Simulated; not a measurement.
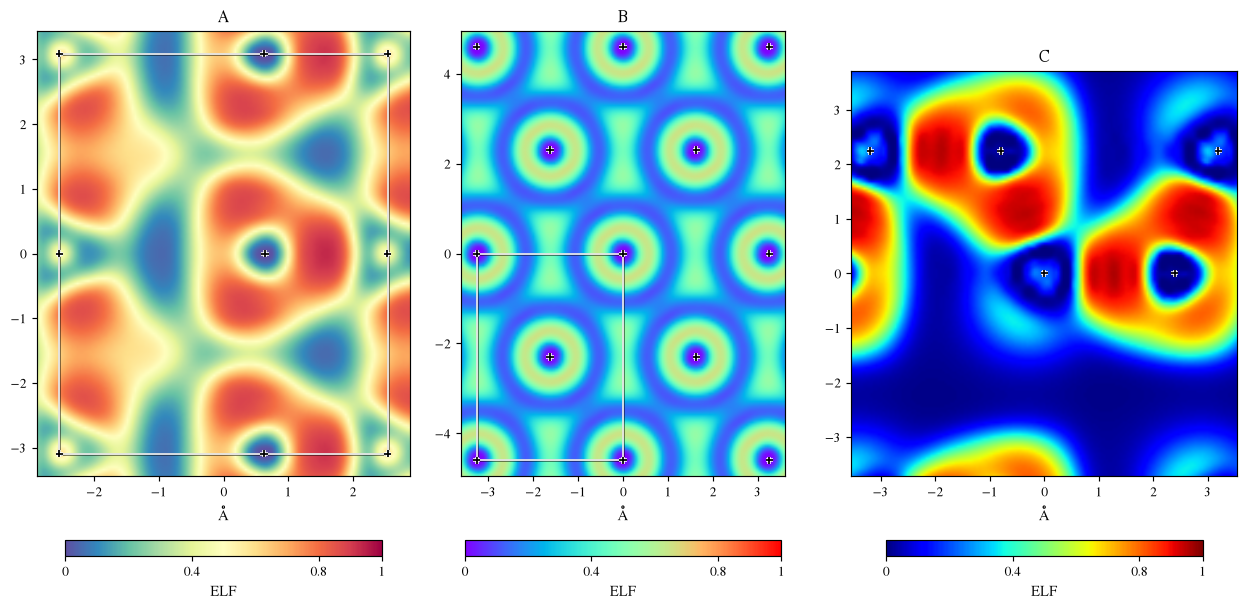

The electron localisation function of 3 systems, each on a plane through atoms (crosses mark nuclei in the plane).

These are results of an electronic-structure code, DFT PBE, scalar-relativistic, plane waves, PAW, not measurements.

System 1: AlP, the (110) plane of the conventional cell. Space group P6₃mc; a structure from a database of computed crystals, not necessarily the ambient phase.

```yaml
crystal:
  lattice:
    - [3.88762, 0.00000, 0.00000]
    - [-1.94381, 3.36678, 0.00000]
    - [0.00000, 0.00000, 6.38084]
  atoms:
    - { symbol: Al, position: [0.33333, 0.66667, 0.00005] }
    - { symbol: Al, position: [0.66667, 0.33333, 0.50005] }
    - { symbol: P, position: [0.33333, 0.66667, 0.37495] }
    - { symbol: P, position: [0.66667, 0.33333, 0.87495] }
```

System 2: Ti, the (011̄) plane of the conventional cell. Space group Im-3m; computed without spin polarisation.

System 3: Si8C7 (cell charge +1, with a compensating background) (cell with a defect), the (010) plane of the calculation cell. The program warned that a starting moment wasn't kept; spin-polarised.

### Match each panel to its system.

Panel A is system 3, Si8C7: the plane holds Si and C. Si–C (1.89 Å): the ELF peaks at about 0.95 between the atoms. Panel B is system 2, Ti: the plane holds Ti. Ti–Ti (2.82 Å): the ELF is about 0.20 at the midpoint (no shared electron pair shows on this line). Panel C is system 1, AlP: the plane holds Al and P. Al–P (2.38 Å): the ELF peaks at about 0.95 between the atoms: a shared electron pair.

Wall time of the runs: PBE cell relaxation (2 runs), 6.7 to 10 s each on 2 threads of Arm Neoverse V1; PBE relaxation (15 atoms), 31 s on 4 threads of Intel Xeon at 2.7 GHz. Launch command of the longest: `dft run input.yaml --threads 4 --pin off --max-ram 10240MiB --backend cpu --events-out ev --progress --plain --runs-dir out`. The times give a sense of scale, and aren't a controlled comparison. The hosts were shared, so the times are rough. The program was a development build.
